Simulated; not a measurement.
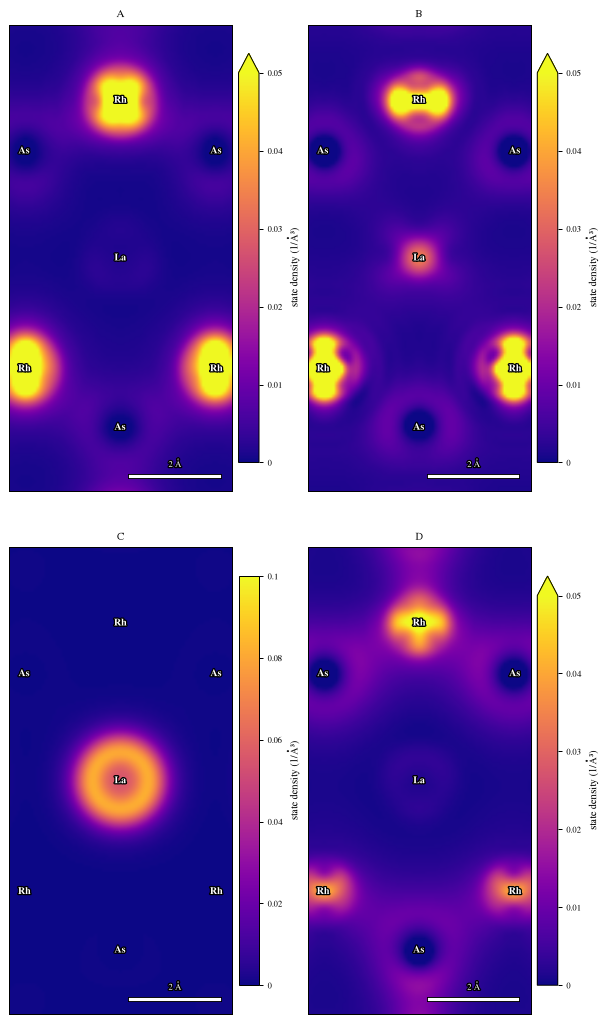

LaAs2Rh2: densities of the states in four energy windows, on the (100) plane of the conventional cell.

Space group P4/nmm; spin-polarised. The cell comes from a database of computed structures, not from a measurement.

Computed with an electronic-structure code, DFT PBE, scalar-relativistic, plane waves, PAW.

In a PAW calculation such maps are meaningful between the atoms, not at the nuclei.

The windows, about the Fermi level, are −16.6 to −16.0 eV, −6.5 to −4.3 eV, −4.3 to −2.2 eV and 0.0 to +1.2 eV. Which panel shows which?

Panel A: −4.3 to −2.2 eV, the middle third of the occupied valence band, mainly Rh 4d (70 %) and As 4p (20 %).
Panel B: 0.0 to +1.2 eV, the empty states just over the Fermi level, mainly Rh 4d (45 %), As 4p (25 %) and La 5d (15 %).
Panel C: −16.6 to −16.0 eV, a separate group of bands (semicore or deep states), mainly La 5p (95 %).
Panel D: −6.5 to −4.3 eV, the lower third of the occupied valence band, mainly As 4p (45 %) and Rh 4d (40 %).
The characters are Löwdin shares on a minimal set of atomic orbitals.

Run times: of two timed runs behind this (inputs of 10 atoms), the shorter took 4.9 min of wall time and the longer 7.9 min, on 2 threads of Arm Neoverse N1. The hosts were shared with other jobs. The program was a development build.
